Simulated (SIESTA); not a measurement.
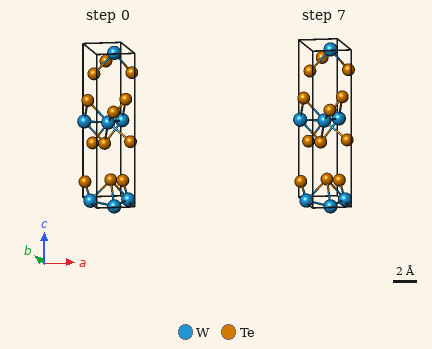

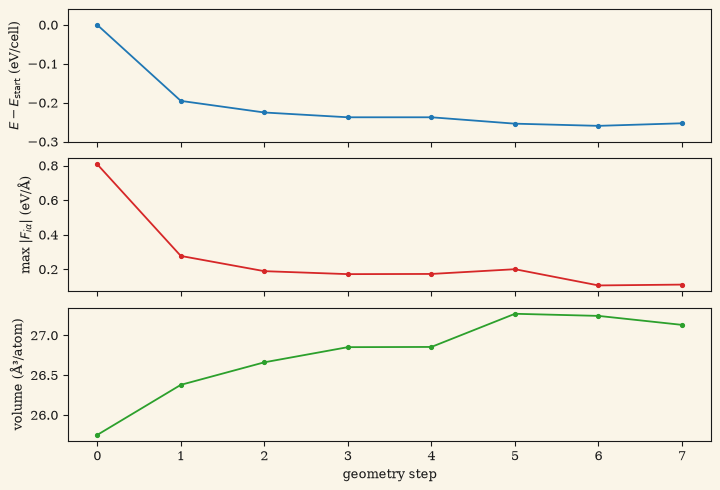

First and last geometry of a relaxation of crystalline Te$_{2}$W (set up in Pmn2_1), with the history of the run. The picture is a ball-and-stick view of the cell of the calculation, seen slightly off an axis.

The run lets cell and atoms move.

Theory: Kohn-Sham DFT of a periodic cell, PBE, PseudoDojo 0.4 standard NC, numerical atomic orbitals (SIESTA).

Input
```
SystemName                      Te2W
SystemLabel                     Te2W
NumberOfSpecies                 2
NumberOfAtoms                   12
%block ChemicalSpeciesLabel
  1  74 W
  2  52 Te
%endblock ChemicalSpeciesLabel

LatticeConstant                 1.0 Ang
%block LatticeVectors
     3.4960000000     0.0000000000     0.0000000000
     0.0000000000     6.2820000000     0.0000000000
     0.0000000000     0.0000000000    14.0700000000
%endblock LatticeVectors
AtomicCoordinatesFormat         Fractional
%block AtomicCoordinatesAndAtomicSpecies
     0.0000000000     0.9005000000     0.5000000000  1  W
     0.5000000000     0.0995000000     0.0000000000  1  W
     0.5000000000     0.5414000000     0.5149000000  1  W
     0.0000000000     0.4586000000     0.0149000000  1  W
     0.5000000000     0.8002000000     0.3600000000  2  Te
     0.0000000000     0.1998000000     0.8600000000  2  Te
     0.0000000000     0.8517000000     0.1107000000  2  Te
     0.5000000000     0.1483000000     0.6107000000  2  Te
     0.5000000000     0.3559000000     0.1551000000  2  Te
     0.0000000000     0.6441000000     0.6551000000  2  Te
     0.0000000000     0.2941000000     0.4035000000  2  Te
     0.5000000000     0.7059000000     0.9035000000  2  Te
%endblock AtomicCoordinatesAndAtomicSpecies

%block kgrid.MonkhorstPack
    8   0   0  0.0
    0   5   0  0.0
    0   0   2  0.0
%endblock kgrid.MonkhorstPack
XC.Functional                   GGA
XC.Authors                      PBE
PAO.BasisSize                   TZP
PAO.EnergyShift                 0.002 Ry
Mesh.Cutoff                     800 Ry
OccupationFunction              FD
ElectronicTemperature           0.05 eV
MaxSCFIterations                120
SCF.MustConverge                false
SCF.Mixer.Method                Pulay
SCF.Mixer.Weight                0.25
SCF.Mixer.History               8
SCF.DM.Tolerance                5.0e-05
SCF.H.Tolerance                 1.0e-03 eV
WriteForces                     true
Charge.Mulliken                 end
Charge.Hirshfeld                end
Charge.Voronoi                  end
SaveRho                         true
SaveElectrostaticPotential      true
MD.TypeOfRun                    Broyden
MD.Steps                        40
MD.MaxForceTol                  0.04 eV/Ang
MD.MaxDispl                     0.1 Ang
WriteCoorStep                   true
AtomCoorFormatOut               Fractional
MD.VariableCell                 true
MD.MaxStressTol                 0.1 GPa
```

Command:
```bash
siesta Te2W.fdf > Te2W.out 2>&1
```

**Read the history and describe the run.**

The run was cut off at its time limit before it had confirmed the relaxation, so the last structure need not be the relaxed one. The energy falls by 0.253 eV per cell of the calculation in 7 geometry steps. Largest force component: 0.81 eV/Å at the start, 0.11 eV/Å at the end. Pressure: 5.08 GPa at the start and −0.17 GPa at the end. The largest moves relative to the cell, 0.029 Å, are those of W atoms. Largest moves by element: W 0.029 Å, Te 0.026 Å. The drawn cell changes as follows: a 3.496 → 3.558 Å (+1.8 %), b 6.282 → 6.362 Å (+1.3 %), c 14.070 → 14.385 Å (+2.2 %); the volume changes by +5.4 %. Some distances before and after: Te–W 2.821 → 2.876 Å, Te–W 2.719 → 2.770 Å. The space group stays Pmn2_1 (No. 31). Cost: 42 min on 1 thread of Arm Neoverse V2, with other jobs on the host, peak memory 1.5 GiB.
